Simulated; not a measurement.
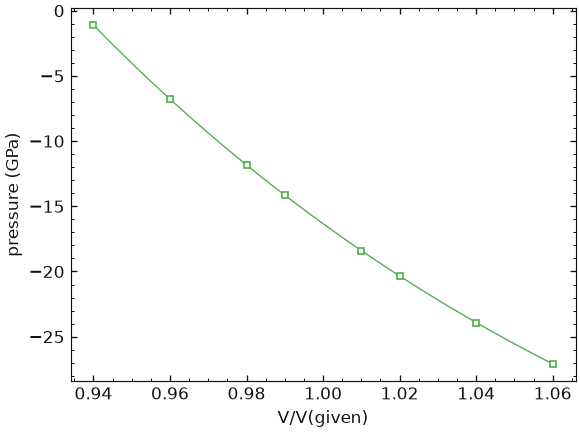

Figure. Pressure against V/V(given) for TaRu, space group Pm-3m (No. 221).

V(given) is 16.19 Å³/atom.

The pressure falls from −1.1 GPa at V/V(given) 0.94 to −27.1 GPa at 1.06.

Method: periodic Kohn-Sham DFT of a crystal at fixed atoms, scaled to the stated factor times the given cell; pressure positive in compression. Level: LDA.

- method: frozen-core PAW
- relativity: scalar
- k mesh: 13×13×13
- occupations: Fermi–Dirac
- smearing width: 0.03 eV
- wave cutoff: 420 eV
- PAW set: soft_2

Cell as given: a = 3.187 Å, b = 3.187 Å, c = 3.187 Å, α = 90.00°, β = 90.00°, γ = 90.00°; 2 atoms.

Note: PAW files made with PBE; no spin-orbit coupling on heavy atoms; the volumes run don't bracket the minimum of the energy, so any equilibrium value is extrapolated.

Cost: 8 timed runs behind this (inputs of 2 atoms) needed 3.7 to 4.5 s of wall time each (median 3.7 s), on one thread of Arm Neoverse V2. The hosts were shared with other jobs. The program was a development build.
